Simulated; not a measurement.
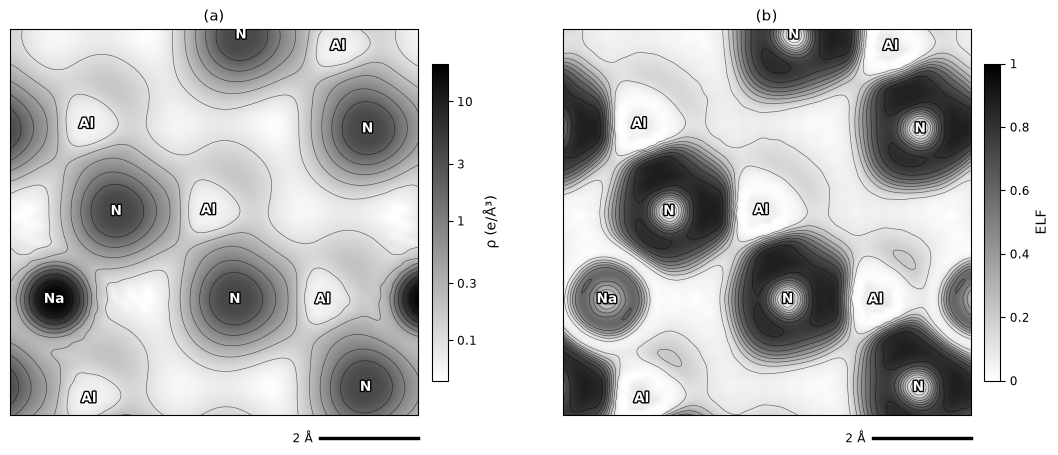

Figure. NaAl₁₆N₁₆ (cell charge +1, with a compensating background) (cell with a defect). (a) valence charge density (pseudo); (b) electron localisation function on the (001) plane of the calculation cell.

Method: DFT PBE, scalar-relativistic, plane waves, PAW.

Core electrons are frozen (PAW), and the valence fields are smoothed inside the atomic spheres.

```
CELL_PARAMETERS angstrom
-4.40317 -4.40317 4.40317
4.40317 -4.40317 -4.40317
4.40317 4.40317 4.40317
ATOMIC_POSITIONS crystal
Al 0.25350 0.99992 0.74813
Al 0.00029 0.99992 0.96957
Al 0.50242 0.75527 0.75239
Al 0.24495 0.74671 0.99705
Al 0.00029 0.71922 0.25026
Al 0.71960 0.99992 0.25026
Al 0.49816 0.99992 0.50347
Al 0.00029 0.25313 0.74813
Al 0.75564 0.50205 0.75239
Al 0.50242 0.50205 0.00561
Al 0.25351 0.49779 0.25026
Al 0.00029 0.49779 0.50348
Al 0.74708 0.74671 0.49492
Al 0.74708 0.24458 0.99705
Al 0.49816 0.25313 0.25026
Al 0.28098 0.28062 0.53096
N 0.25029 0.74992 0.75026
N 0.00029 0.75031 0.00065
N 0.51643 0.51606 0.76640
N 0.25029 0.49992 0.00026
N 0.00029 0.48378 0.25026
N 0.75068 0.75031 0.25026
N 0.50029 0.74992 0.50026
N 0.00029 0.99992 0.73413
N 0.75029 0.24992 0.75026
N 0.50029 0.24992 0.00026
N 0.24990 0.24954 0.25026
N 0.00029 0.24954 0.49987
N 0.75029 0.49992 0.50026
N 0.75068 0.99992 0.00065
N 0.48416 0.99992 0.25026
N 0.24991 0.99992 0.49988
Na 0.00030 0.99992 0.25027
```

Interpret the plot.

- Atoms in the plane: Al, N and Na.
- Al–N (1.80 Å): the density is about 0.81 e/Å³ at the midpoint; the ELF peaks at about 0.85 between the atoms; a shared but strongly polarised pair.
- Na–N (2.20 Å): ρ is about 0.32 e/Å³ halfway; the ELF peaks at about 0.85 in the valence shell of N, 0.7 Å from its nucleus, and is about 0.25 at the midpoint: a largely ionic contact.
- Al–N (1.88 Å): the density is about 0.69 e/Å³ at the midpoint; the ELF peaks at about 0.90 in the valence shell of N, 0.8 Å from its nucleus, and is about 0.90 at the midpoint.
- Al–N (2.00 Å): ρ is about 0.59 e/Å³ halfway; the ELF peaks at about 0.90 in the valence shell of N, 0.8 Å from its nucleus, and is about 0.85 at the midpoint.
- Between the atoms the lowest density in this plane is 0.05 e/Å³.
- The features right at Na lie inside the PAW spheres, where the map follows smoothed inner orbitals and isn't to be read closely.

A run of the PBE relaxation behind this (33 atoms in its input) needed 40 s on 4 threads of Arm Neoverse V1, with a peak memory of 0.93 GiB. Command: `dft run input.yaml --threads 4 --pin off --max-ram 8192MiB --backend cpu --events-out ev --progress --plain --runs-dir out`. The host was shared with other jobs. The program was a development build.
